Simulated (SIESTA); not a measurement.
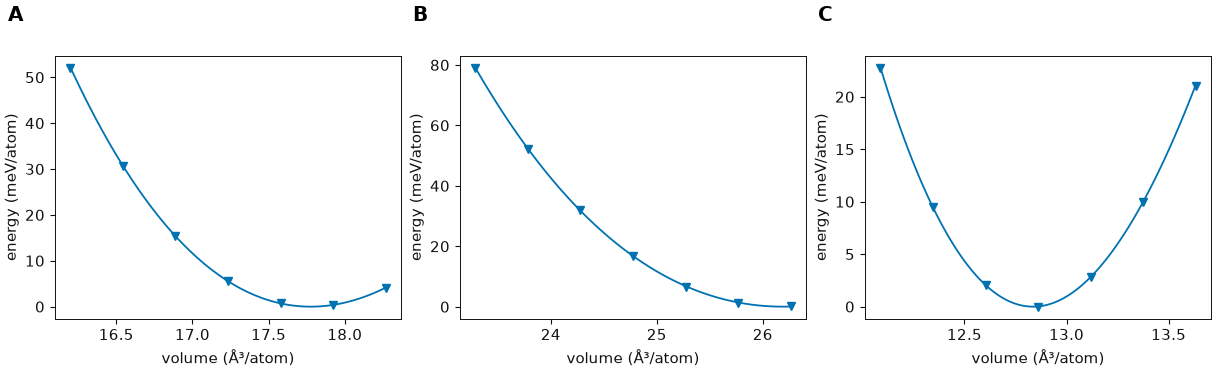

Each panel shows the energy against volume for one of these solids: ScC, Fm-3m (No. 225); ScS, Fm-3m (No. 225); ScTe, P6_3/mmc (No. 194).

Calculation (SIESTA 5.4.2): DFT in numerical atomic orbitals with pseudopotentials, no spin polarisation; energies at scaled volumes of the given cell, shape and fractions fixed, counted from the fit's minimum, third-order Birch-Murnaghan fit. Level: PBE.

Which panel belongs to which solid?

Answer. A is ScS (energy from 0.36 meV/atom to 52.10 meV/atom, V0 17.78 Å³/atom, B0 102 GPa); B is ScTe (energy from 0.08 meV/atom to 79.12 meV/atom, V0 26.19 Å³/atom, B0 63.5 GPa); C is ScC (energy from 0.00 meV/atom to 22.76 meV/atom, V0 12.84 Å³/atom, B0 152 GPa).

For ScC, limits of the calculation: mulliken charges of long orbitals.

For ScS, limits of the calculation: mulliken charges of long orbitals.

For ScTe, limits of the calculation: the fit and the printed pressures may not fully agree, or the minimum may lie near the end of the range; mulliken charges of long orbitals; the atomic fractions, and in a volume scan the shape, are frozen while scaling, which makes layered, chain and framework solids too stiff.

Time and hardware: 3 timed runs behind this (PBE equation of state; inputs of 2 to 4 atoms) took 8.2 to 14 min of wall time each, on one thread of Arm Neoverse V1 or Arm Neoverse V2. The hosts were shared with other jobs.
